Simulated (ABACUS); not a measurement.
```xyz
7
Lattice="0.0000 -4.4292 0.0000 4.4292 0.0000 0.0000 -2.2146 2.2146 4.3559" Properties=species:S:1:pos:R:3 pbc="T T T"
Nb    2.2031    0.0157    4.3077
Nb    0.0220    0.0038    2.2283
Nb    2.2568   -2.2020    2.1694
Nb   -0.0535    2.1956    4.3454
N     4.4027   -0.0152    0.0020
N    -0.0026   -2.2751    2.1764
N     2.1945    0.0547    2.1586
```

Space group P1; a structure from a database of computed crystals, not necessarily the ambient phase; changed on purpose from its base cell (atoms moved at random by about 0.05 A); not relaxed (largest force 0.8 eV/Å); computed pressure about −4 GPa in this cell.

The calculation used Kohn-Sham DFT of a periodic cell, PBE, PseudoDojo NC SR 0.4.1 PBE standard (ABACUS 3.10.1).

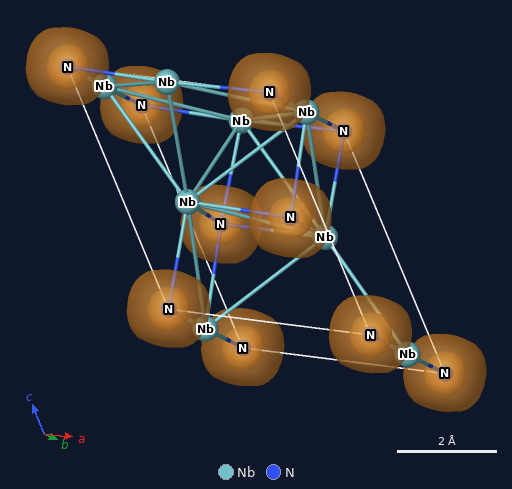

Nb$_{4}$N$_{3}$. Isosurface of the ELF at 0.7 (orange), seen at an oblique angle. Core shells and regions of very low density are left out. Sticks mark near contacts.

**Describe the localisation domains.**

The surface consists of three regions wrapped around N (the valence shell of each), counted in one cell of 7 atoms. Regions shared between cells count once.

Values along the shortest contacts:
Nb–N (2.15 Å): the ELF peaks at about 0.85 in the valence shell of N, 0.6 Å from its nucleus, and drops to about 0.15 between the two atoms (no shared electron pair shows on this line). Nb–Nb (3.01 Å): the ELF is about 0.30 at the midpoint: no shared electron pair shows on this line.

Cost: the PBE single point behind this (7 atoms in its input) took 23 min on 4 MPI ranks of Intel Xeon Platinum 8488C (Sapphire Rapids). Launch command: `OMP_NUM_THREADS=1 mpirun -np 4 abacus > log`. The host was shared with other jobs.
